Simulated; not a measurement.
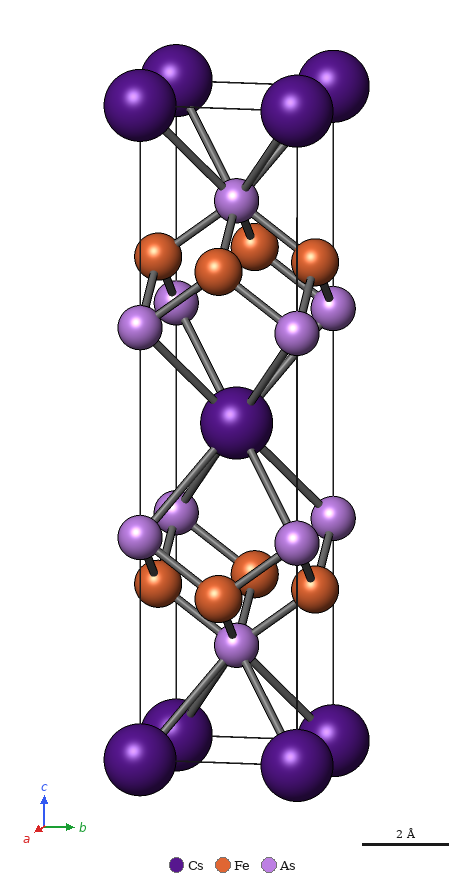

Drawn in the ball-and-stick manner and seen slightly off an axis. Lines trace the edges of the conventional unit cell. Cell: a = 3.77 Å, b = 3.77 Å, c = 15.52 Å, α = 90.00°, β = 90.00°, γ = 90.00°.

Origin of the cell: a structure listed in the Materials Project. Earlier steps of the study may have refined or changed the cell and positions. It was run through an electronic-structure code as a DFT input.

Question: Summary of the structure:

Answer: The formula is CsFe2As2. Its lattice is body-centred tetragonal, its space group I4/mmm (No. 139). It has 10 atoms to the cell (2 Cs, 4 Fe, 4 As). Each Cs has eight As in a distorted cubic arrangement at about 3.6 Å. Fe sits among four As in a tetrahedral arrangement at about 2.3 Å. Each As atom has four Cs and four Fe (about 3.6 Å to Cs, 2.3 Å to Fe) around it. Not all metal-metal contacts are counted. With all bonds counted the structure is a three-dimensional framework. Leaving out the bonds to Cs, what remains is FeAs layers parallel to (001).

The numbers come from DFT PBEsol, scalar-relativistic, plane waves, PAW, using a 420 eV plane-wave basis, k-points about 0.17 Å⁻¹ apart, Gaussian smearing of 0.1 eV, collinear spins.

Question: Which atoms carry magnetic moments in this run, and how do they order?

Answer: The state reached is ferromagnetic. Sizes: Fe 0.9 μB; net moment 1.6 μB in the run's cell of 5 atoms.

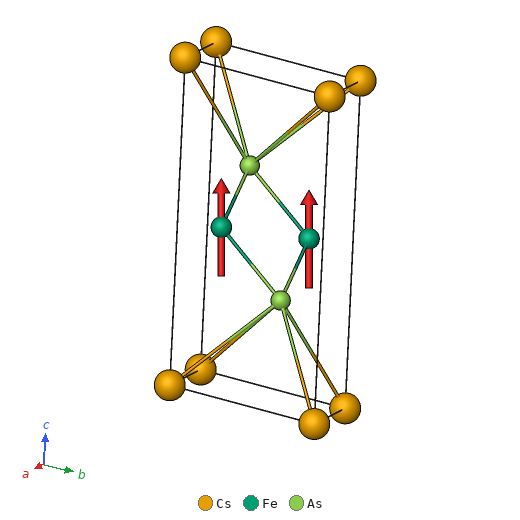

Site moments above 0.25 μB as arrows, small induced ones on non-metal atoms left out (red along the largest or up, blue against, purple across). The run's cell of 5 atoms is drawn in a reduced setting, so axes and origin can differ from the first picture.

Question: Is the electronic structure metallic or gapped?

Answer: A metal: bands cross the Fermi level.

Question: What does a Bader analysis give?

Answer: Cs +0.68 e; Fe +0.23 e; As -0.57 e.

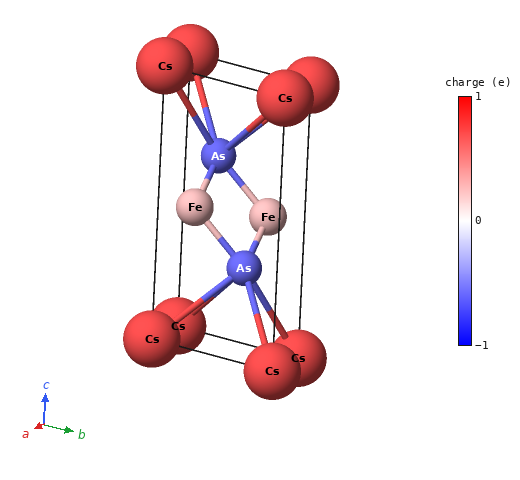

The atoms coloured by those charges. The run's cell of 5 atoms is drawn in a reduced setting, so axes and origin can differ from the first picture.

Question: Has the structure come to rest?

Answer: No. The largest force is 0.41 eV/Å, on As. The pressure is -4.0 GPa, so the cell would contract.

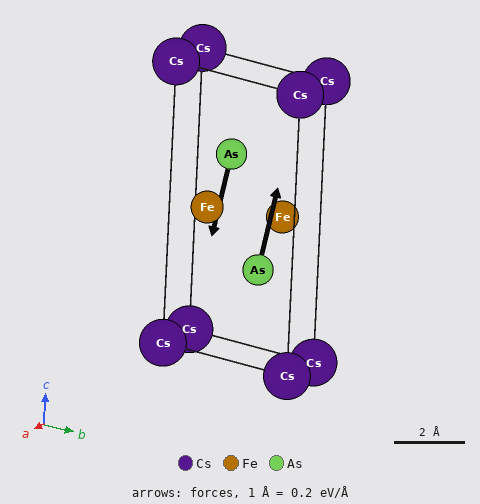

The forces as arrows. The run's cell of 5 atoms is drawn in a reduced setting, so axes and origin can differ from the first picture.

The PBEsol single point behind this (5 atoms in its input) took 5.3 min on 2 threads of Arm Neoverse V2, with a peak memory of 3 GiB. Command: `dft run input.yaml --threads 2 --pin off --max-ram 5120MiB --backend cpu --events-out ev --progress --plain --runs-dir out`. The host was shared with other jobs. The program was a development build.
